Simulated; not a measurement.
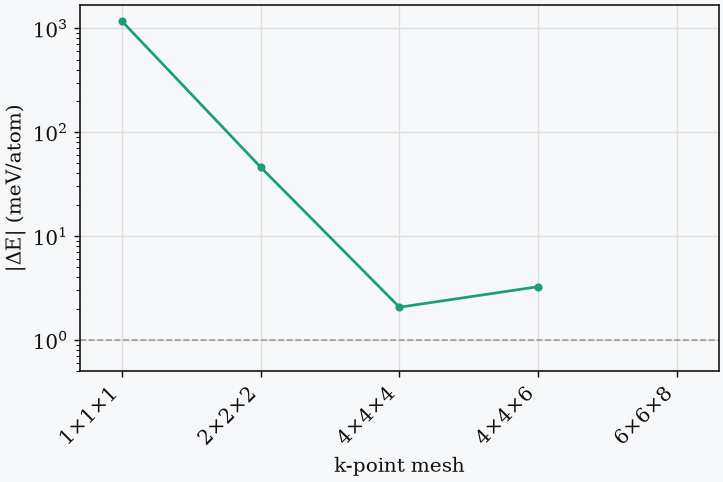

One cell, run at 5 values of the k-point mesh.
System: GePt3 (P1, 8 atoms in the cell).
Method: DFT PBE, scalar-relativistic, plane waves, PAW; cutoff 420 eV, Gaussian smearing of 0.1 eV.
ΔE is the free energy less its value at the densest setting, 6×6×8.
Dashed lines or grey bands mark the tolerance: 1 meV/atom.
The atoms sit off their equilibrium sites.

Q: From which setting is the free energy converged to 1 meV/atom?

A: The free energy at the last setting but one, 4×4×6, is still more than 1 meV/atom from the densest setting's value, so the scan doesn't show it converged. It is off by 1200 meV/atom at 1×1×1, 2.1 meV/atom at 4×4×4 and 3.3 meV/atom at 4×4×6 (always above it). The system is metallic at this level, and the Fermi surface makes the k-point sum converge slowly and unevenly.

Cost: 5 timed runs behind this (PBE single point; inputs of 8 atoms) took 3 s to 1.9 min of wall time each (median 30 s), on 2 threads of Intel Xeon at 2.5 GHz (Skylake/Cascade Lake). The hosts were shared with other jobs. The program was a development build.
